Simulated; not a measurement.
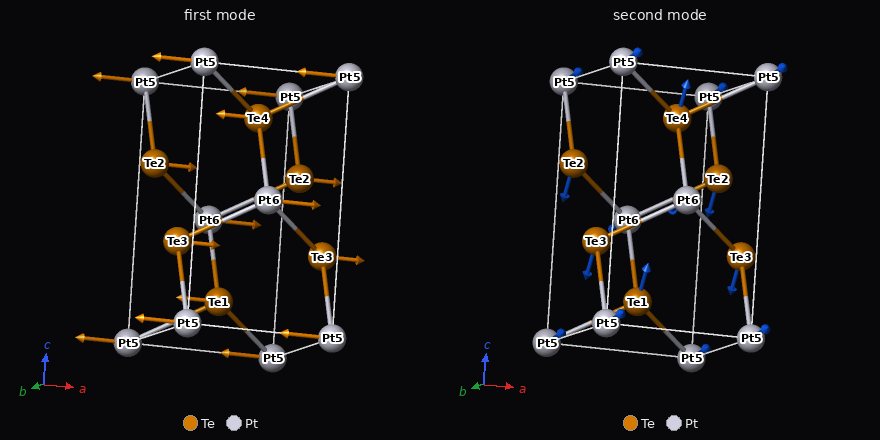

The system is Te2Pt (P-3m1, No. 164; 6 atoms in the cell); the picture shows the reference structure; its two panels give the patterns of the first and the second mode as arrows. 
- The energy is mapped over two normal modes frozen in (zone-centre modes of the 6-atom cell of this scan, which folds in the wave vector (0, 1/2, 0) of the primitive cell).
- First axis: amplitude of mode 4 (81 cm⁻¹), largest displacement. Second axis: amplitude of mode 5 (84 cm⁻¹), largest displacement.
- Nothing is relaxed (the cell and all other modes fixed).
- Grid: 7 × 7 points; 16 points were computed and 33 follow by symmetry.
- Points are written as (first, second).
- All energies are given in eV per cell relative to the lowest grid point.
- Level of theory: DFT PBEsol, scalar-relativistic, plane waves, PAW. Settings: cutoff 420 eV, k-mesh 10×8×6 in the order of the run's cell vectors, gaussian smearing 0.15 eV, no spin polarisation.

Its coordinates:

```
CELL_PARAMETERS angstrom
-4.04438 0.00000 0.00000
0.00000 0.00000 -5.13756
0.00000 -7.00507 0.00000
ATOMIC_POSITIONS crystal
Te 0.50000 0.73797 0.16667
Te 0.00000 0.73797 0.66667
Te 0.00000 0.26203 0.33333
Te 0.50000 0.26203 0.83333
Pt 0.00000 0.00000 0.00000
Pt 0.50000 0.00000 0.50000
```

Range: amplitude of mode 4 (81 cm⁻¹), largest displacement from −0.105 to 0.105 Å; amplitude of mode 5 (84 cm⁻¹), largest displacement from −0.224 to 0.224 Å.

**What landscape does the calculation give?**

The lowest grid point is at (0.000 Å, 0.000 Å). It is the only kind of minimum in the scanned range. The highest grid point, (−0.105 Å, −0.224 Å), lies 0.511 eV above the lowest.

```tsv
second ↓, first →	−0.105	−0.070	−0.035	0.000	0.035	0.070	0.105
0.224	0.511	0.466	0.439	0.430	0.439	0.466	0.511
0.149	0.280	0.234	0.205	0.196	0.205	0.234	0.280
0.075	0.137	0.089	0.060	0.050	0.060	0.089	0.137
0.000	0.088	0.040	0.010	0.000	0.010	0.040	0.088
−0.075	0.137	0.089	0.060	0.050	0.060	0.089	0.137
−0.149	0.280	0.234	0.205	0.196	0.205	0.234	0.280
−0.224	0.511	0.466	0.439	0.430	0.439	0.466	0.511
```

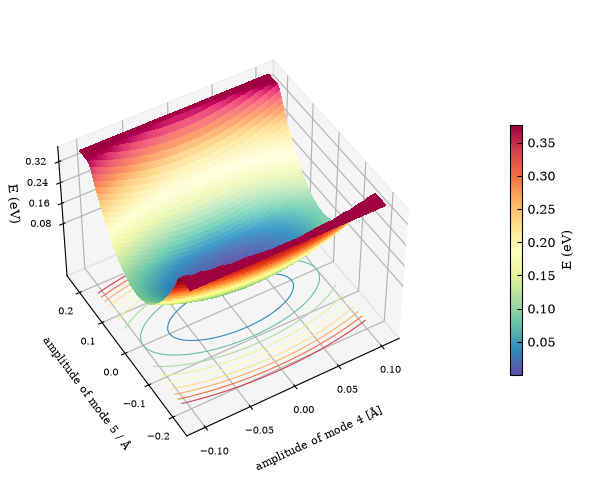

In the figure: a relief with its contours projected below, the highest walls cut off. Between grid points the surface is interpolated.

Time for the 16 points that were run: 9.3 min on 4 threads of Arm Neoverse V1 (shared host).

PAW datasets: the set soft_1.
